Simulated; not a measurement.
Al$_{17}$HgN$_{18}$ (cell charge −1, with a compensating background) (cell with a defect)

The calculation's input:

```
crystal:
  lattice:
    - [4.6953054387, -2.710835859, -5.0180193796]
    - [-4.6953054387, -2.710835859, -5.0180193796]
    - [0.0, 5.4216717179, -5.0180193796]
  atoms:
    - { symbol: Hg, position: [0.2717928325, 0.2717928325, 0.9384594991] }
    - { symbol: Al, position: [0.9422937801, 0.2775103812, 0.2792844964] }
    - { symbol: Al, position: [0.6126178298, 0.9422937801, 0.9441770478] }
    - { symbol: Al, position: [0.6126178298, 0.2775103812, 0.6089604468] }
    - { symbol: Al, position: [0.2775103812, 0.9422937801, 0.2792844964] }
    - { symbol: Al, position: [0.9422937801, 0.6126178298, 0.9441770478] }
    - { symbol: Al, position: [0.9467977986, 0.9467977986, 0.6134644653] }
    - { symbol: Al, position: [0.6133006781, 0.6133006781, 0.2799673448] }
    - { symbol: Al, position: [0.2775103812, 0.6126178298, 0.6089604468] }
    - { symbol: Al, position: [0.8813162409, 0.220196396, 0.8868630626] }
    - { symbol: Al, position: [0.5609159163, 0.2244119373, 0.227582583] }
    - { symbol: Al, position: [0.220196396, 0.8813162409, 0.8868630626] }
    - { symbol: Al, position: [0.220196396, 0.220196396, 0.5479829075] }
    - { symbol: Al, position: [0.8904921746, 0.8904921746, 0.2229124911] }
    - { symbol: Al, position: [0.5609159163, 0.5609159163, 0.891078604] }
    - { symbol: Al, position: [0.5562458244, 0.8904921746, 0.5571588412] }
    - { symbol: Al, position: [0.2244119373, 0.5609159163, 0.227582583] }
    - { symbol: Al, position: [0.8904921746, 0.5562458244, 0.5571588412] }
    - { symbol: "N", position: [0.1271292863, 0.1271292863, 0.793795953] }
    - { symbol: "N", position: [0.8203640183, 0.1523831262, 0.1496842953] }
    - { symbol: "N", position: [0.4830176286, 0.8203640183, 0.8190497928] }
    - { symbol: "N", position: [0.4830176286, 0.1523831262, 0.487030685] }
    - { symbol: "N", position: [0.1523831262, 0.8203640183, 0.1496842953] }
    - { symbol: "N", position: [0.8203640183, 0.4830176286, 0.8190497928] }
    - { symbol: "N", position: [0.8181388525, 0.8181388525, 0.4848055191] }
    - { symbol: "N", position: [0.4858117911, 0.4858117911, 0.1524784578] }
    - { symbol: "N", position: [0.1523831262, 0.4830176286, 0.487030685] }
    - { symbol: "N", position: [0.0735301655, 0.4518256119, 0.1184922786] }
    - { symbol: "N", position: [0.7629645686, 0.4290353528, 0.4296312352] }
    - { symbol: "N", position: [0.4518256119, 0.0735301655, 0.1184922786] }
    - { symbol: "N", position: [0.4518256119, 0.4518256119, 0.7401968322] }
    - { symbol: "N", position: [0.0939613982, 0.0939613982, 0.4220702474] }
    - { symbol: "N", position: [0.7629645686, 0.7629645686, 0.0957020195] }
    - { symbol: "N", position: [0.7554035807, 0.0939613982, 0.7606280649] }
    - { symbol: "N", position: [0.4290353528, 0.7629645686, 0.4296312352] }
    - { symbol: "N", position: [0.0939613982, 0.7554035807, 0.7606280649] }
  host:
    lattice:
      - [3.1302036258, 0.0, 0.0]
      - [-1.5651018129, 2.710835859, 0.0]
      - [0.0, 0.0, 5.0180193796]
    atoms:
      - { symbol: Al, position: [0.6666666667, 0.3333333333, 0.4992349487] }
      - { symbol: Al, position: [0.3333333333, 0.6666666667, 0.9992349487] }
      - { symbol: "N", position: [0.6666666667, 0.3333333333, 0.8807650513] }
      - { symbol: "N", position: [0.3333333333, 0.6666666667, 0.3807650513] }
total_charge: -1
basis:
  ecutwfc: 420
  xc_grid: 2
kpoints:
  mp_grid: { grid: [2, 2, 2], shift: [0.5, 0.5, 0.5] }
hamiltonian:
  xc: pbe
scf:
  occupations: { method: gaussian, width: 0.02 }
output:
  forces: true
  stress: false
  eigenvalues: true
  charged_corrections:
    defect_position: [0.27803279, 0.27803279, 0.94469946]
    epsilon: [[8.2882, 0.0, 0.0], [0.0, 8.2882, 0.0], [0.0, 0.0, 9.8362]]
  write_density: true
  write_potential: true
  elf: true
  volumetric_format: npy
relax:
  adjacent_minimum: "off"
  f_tol: 0.03
  max_steps: 40
```

Run with:

```sh
dft run input.yaml --threads 8 --pin off --max-ram 16384MiB --backend cpu --events-out ev --progress --plain --runs-dir out
```

The fields are those of the relaxed geometry.

Method: DFT PBE, scalar-relativistic, plane waves, PAW.

In a PAW calculation such maps are meaningful between the atoms, not at the nuclei.

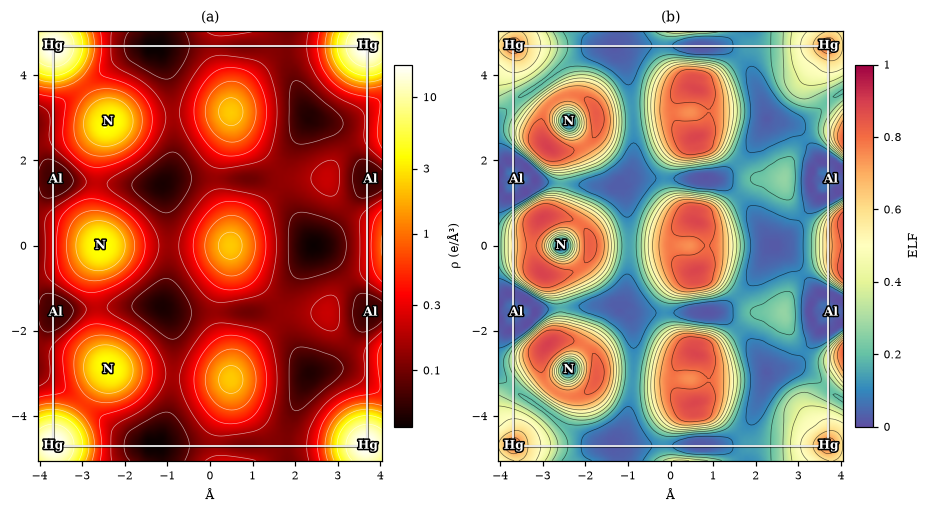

Figure 1. (a) valence charge density (pseudo); (b) electron localisation function on the (011) plane of the calculation cell.

### Read the bonding off the picture.

- The plane passes through Hg, Al and N nuclei.
- Atoms just off the plane (Al, 0.6 Å away and N, 0.5 Å away) can leave unmarked features too.
- Al–N (1.83 Å): ρ at the midpoint is about 0.76 e/Å³; the ELF peaks at about 0.90 between the atoms, as expected for a shared but strongly polarised pair.
- Hg–N (2.21 Å): ρ is about 0.64 e/Å³ halfway; the ELF peaks at about 0.75 in the valence shell of N, 0.6 Å from its nucleus, and drops to about 0.20 between the two atoms.
- Al–N (1.89 Å): ρ is about 0.69 e/Å³ halfway; the ELF peaks at about 0.90 between the atoms (a shared but strongly polarised pair).
- Between the atoms the lowest density in this plane is 0.04 e/Å³.
- The features right at Hg lie inside the PAW spheres, where the map follows smoothed inner orbitals and isn't to be read closely.

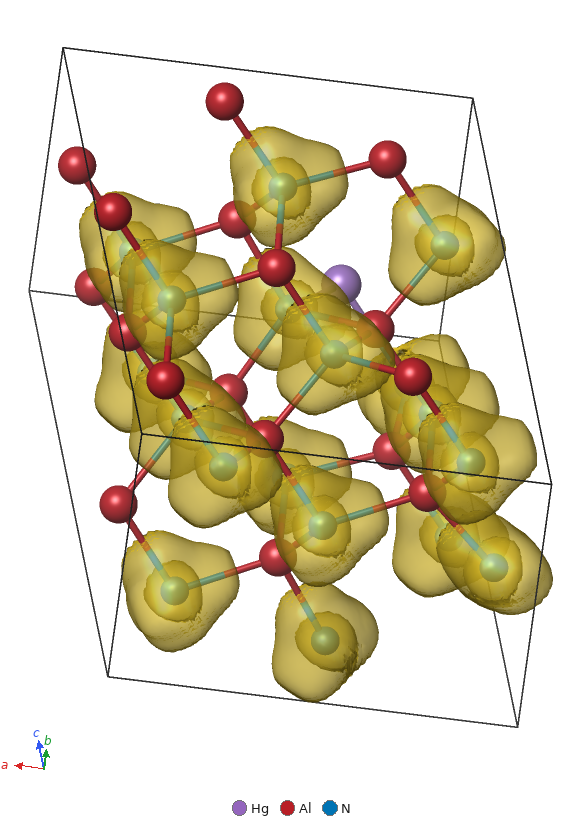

Figure 2. Isosurface of the ELF at 0.75 (yellow), seen at an oblique angle. Only the valence region is drawn (cores and ρ < 0.01 e/Å³ removed). Sticks mark near contacts.

### Identify the bonds, lone pairs and shells in this picture.

The surface consists of 18 regions on N in which the atom's valence shell and bonds are merged, counted in one cell of 36 atoms. Regions shared between cells count once.

### Does the calculation make it a metal, or give it a gap?

It is gapped, with a Kohn–Sham gap of 3.8 eV on the k-point mesh (the band edges may lie off the mesh, which would make the gap smaller).

Cost: the PBE relaxation behind this (36 atoms in its input) took 11 s of wall time on 8 threads of Arm Neoverse V1, with a peak memory of 0.8 GiB. The machine was shared, and the program was a development build.
